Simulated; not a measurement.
Hf$_{4}$CS$_{8}$O (slab)

Input

```
crystal:
  lattice:
    - [7.2367046085, 0.0, 0.0]
    - [-3.6183523043, 6.2671700307, 0.0]
    - [0.0, 0.0, 21.7607800614]
  atoms:
    - { symbol: S, position: [0.3333333333, 0.1666666667, 0.1838169399] }
    - { symbol: S, position: [0.3333333333, 0.6666666667, 0.1838169399] }
    - { symbol: S, position: [0.8333333333, 0.1666666667, 0.1838169399] }
    - { symbol: S, position: [0.8333333333, 0.6666666667, 0.1838169399] }
    - { symbol: Hf, position: [0.0, 0.0, 0.2506982753] }
    - { symbol: Hf, position: [0.0, 0.5, 0.2506982753] }
    - { symbol: Hf, position: [0.5, 0.0, 0.2506982753] }
    - { symbol: Hf, position: [0.5, 0.5, 0.2506982753] }
    - { symbol: S, position: [0.1666666667, 0.3333333333, 0.3175796107] }
    - { symbol: S, position: [0.1666666667, 0.8333333333, 0.3175796107] }
    - { symbol: S, position: [0.6666666667, 0.3333333333, 0.3175796107] }
    - { symbol: S, position: [0.6666666667, 0.8333333333, 0.3175796107] }
    - { symbol: O, position: [0.25, 0.6666666667, 0.4600377391] }
    - { symbol: C, position: [0.25, 0.6666666667, 0.5128851094] }
basis:
  ecutwfc: 420
kpoints:
  mp_grid: { grid: [6, 6, 1] }
hamiltonian:
  xc: pbe
  pseudopotentials: { kind: paw, paw: { folder: soft_1 } }
  dispersion: d3bj
scf:
  occupations: { method: gaussian, width: 0.05 }
output:
  forces: true
  eigenvalues: true
  write_density: true
  write_potential: true
  elf: true
  volumetric_format: npy
efield:
  axis: 3
  dipole_correction: true
  ramp_width: 0.04
```

Command:

```sh
dft run input.yaml --threads 1 --pin off --max-ram 3072MiB --backend cpu --events-out ev --progress --plain --runs-dir out
```

A point of a scan over the structure, not its minimum; not relaxed (largest force 1.6 eV/Å); PAW files of the earlier set (soft_1).

Computed with DFT PBE+D3(BJ), scalar-relativistic, plane waves, PAW.

**What will maps of the valence pseudo-density and electron localisation function show?**

C–O (1.15 Å): ρ at the midpoint is about 3.9 e/Å³; the ELF peaks at about 0.85 between the atoms (inside overlapping PAW spheres, so only a guide); a multiple bond.

**Does the calculation make it a metal, or give it a gap?**

It is gapped, with a Kohn–Sham gap of 1.2 eV on the k-point mesh (the band edges may lie off the mesh, which would make the gap smaller).

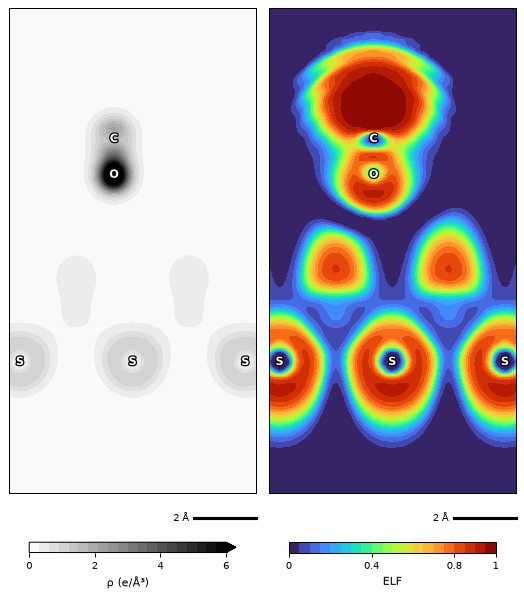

Computed valence pseudo-density and electron localisation function on the (010) plane of the calculation cell, a cut from vacuum to vacuum, in this order. 

The PBE+D3(BJ) single point behind this (14 atoms in its input) took 5.1 min of wall time on one thread of Arm Neoverse V1, with a peak memory of 1.8 GiB. The host was shared, and the program was a development build.
